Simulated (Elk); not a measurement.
## Energy of Au along an even scaling of the cell

System: Au (P6₃/mmc, 2 atoms in the cell).
Method: Kohn-Sham DFT of a periodic cell, PBEsol, APW+lo converged, no spin polarisation (Elk 11.2.3 (patched build)).

The 6 runs differ only in the geometry, by an even scaling of the cell at fixed fractional positions. The structure derives from an entry of the Crystallography Open Database.

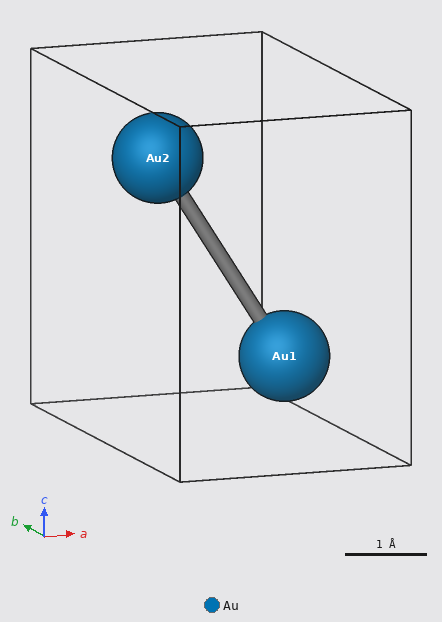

Figure 1. The structure of run 4 (ball-and-stick view of the cell of the calculation, seen at an oblique angle; atoms are numbered from 1 in the order of the input). An atom can appear more than once, as a periodic image.

**Input of run 4**
```
tasks
  0

xctype
  22

rgkmax
  10.0

gmaxvr
  20.0

lmaxapw
  10

lmaxo
  10

nrmtscf
  1.5

nxlo
  2

lorbcnd
  .true.

nempty
  8

epspot
  1e-06

epsengy
  1e-05

maxscl
  120

stype
  3

swidth
  0.001837466

tforce
  .true.

sppath
  './'

avec
  5.51649957246 0.00000000000 0.00000000000
  -2.75824978632 4.77742876982 0.00000000000
  0.00000000000 0.00000000000 9.28293721175

atoms
  1
  'Au.in'
  2
  0.6666666667 0.3333333333 0.2500000000   0.000 0.000 0.000
  0.3333333333 0.6666666667 0.7500000000   0.000 0.000 0.000

ngridk
  11 11 6
```

Command:
```bash
OMP_NUM_THREADS=2 elk
```

Lattice vectors (Å) and fractional positions of run 4:
```
   2.919206    0.000000    0.000000
  -1.459603    2.528106    0.000000
   0.000000    0.000000    4.912319
Au  0.666667  0.333333  0.250000
Au  0.333333  0.666667  0.750000
```

Run 5 has the same physical settings and fractional positions; its lattice vectors (Å) are:
```
   2.938162    0.000000    0.000000
  -1.469081    2.544523    0.000000
   0.000000    0.000000    4.944218
```

**Results, with one run withheld**

| run | volume per atom (Å³) | free energy per atom, from the lowest run given (meV) |
| --- | --- | --- |
| 1 | 16.705 | 3.34 |
| 2 | 17.060 | 0.00 |
| 3 | 17.416 | 4.38 |
| 4 | 18.127 | 32.86 |
| 5 | 18.482 | ? |
| 6 | 18.837 | 82.04 |

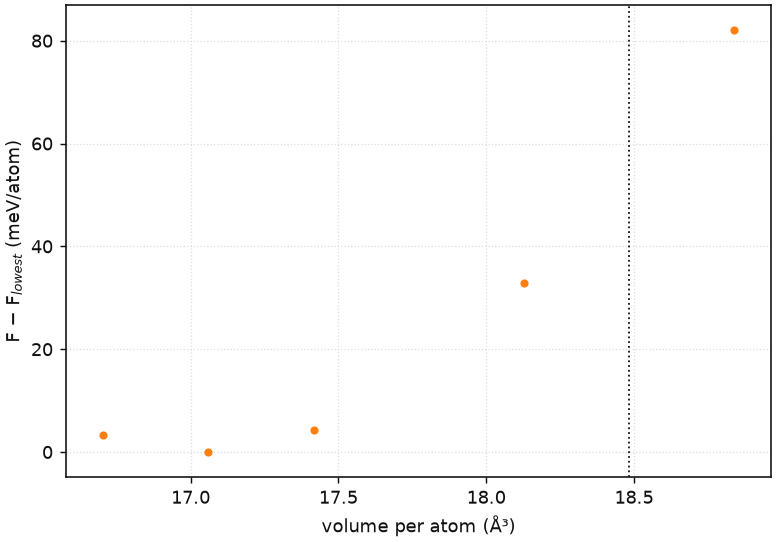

Figure 2. Free energy per atom of the runs given; the dotted line marks run 5.

Fit the runs given and predict run 5.

A cubic polynomial in V^(−2/3) (the Birch–Murnaghan form), fitted to the 5 runs given, misses them by at most 0.03 meV per atom. With x = V^(−2/3) − 0.14779 Å⁻², it reads F = 9.4601 − 5733.6 x + 8.4916e+05 x² + 4.3473e+06 x³ (meV per atom). At run 5 it gives 55.20 meV per atom, and the run itself gives 55.21. The fit has its minimum at 17.029 Å³ per atom, where V d²F/dV² gives 170 GPa. Cell shape and fractional positions are held, so this is the stiffness under even scaling; the relaxed bulk modulus wasn't computed.

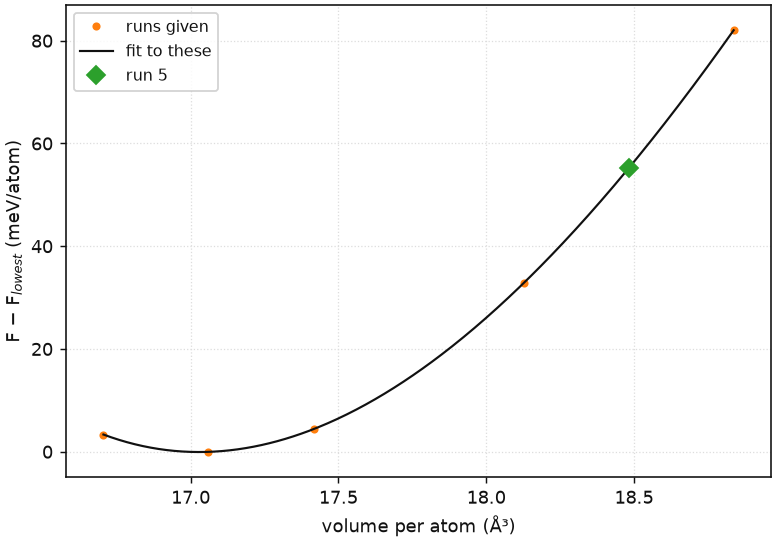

Figure 3. The fit and the withheld run.

**End of the output (run 5)**
```
[...]

Charges :
 core                        :    96.00000000
 valence                     :    62.00000000
 interstitial                :    2.892055228
 muffin-tins (core leakage)
  species : 1 (Au)
   atom 1                    :    77.55397239     (  0.3358417022E-03)
   atom 2                    :    77.55397239     (  0.3358417022E-03)
 total in muffin-tins        :    155.1079448
 total calculated charge     :    157.9993283
 total charge                :    158.0000000
 error                       :   0.6716750879E-03

┌──────────────────────────────┐
│ Self-consistent loop stopped │
└──────────────────────────────┘

Warning : core states of species 1 leak from the muffin-tin :   0.3358417022E-03

Wrote STATE.OUT

Warning : forces can be off the total's slope at a low rgkmax or by a GGA

Forces :
 species :    1 (Au)
  atom :    1
   Hellmann-Feynman          :    -0.00000000    0.00000000   -0.00000000
   IBS                       :     0.00000000   -0.00000000    0.00000000
   total force               :     0.00000000   -0.00000000    0.00000000
   total magnitude           :     0.00000000
  atom :    2
   Hellmann-Feynman          :    -0.00000000    0.00000000    0.00000000
   IBS                       :     0.00000000   -0.00000000   -0.00000000
   total force               :    -0.00000000    0.00000000   -0.00000000
   total magnitude           :     0.00000000
```

The program warns: core states of species 1 leak from the muffin-tin; forces can be off the total's slope: 2 to 8 per cent in diamond at rgkmax 7 and under, 4e-4 Ha/bohr in iron by PBE: check them with a larger rgkmax. Spin–orbit coupling is left out, which matters for Au.

Run times: 6 timed runs behind this (PBEsol equation of state; inputs of 2 atoms) needed 2.5 to 2.7 min of wall time each (median 2.6 min), on 2 threads of Arm Neoverse V1. The hosts were shared with other jobs.
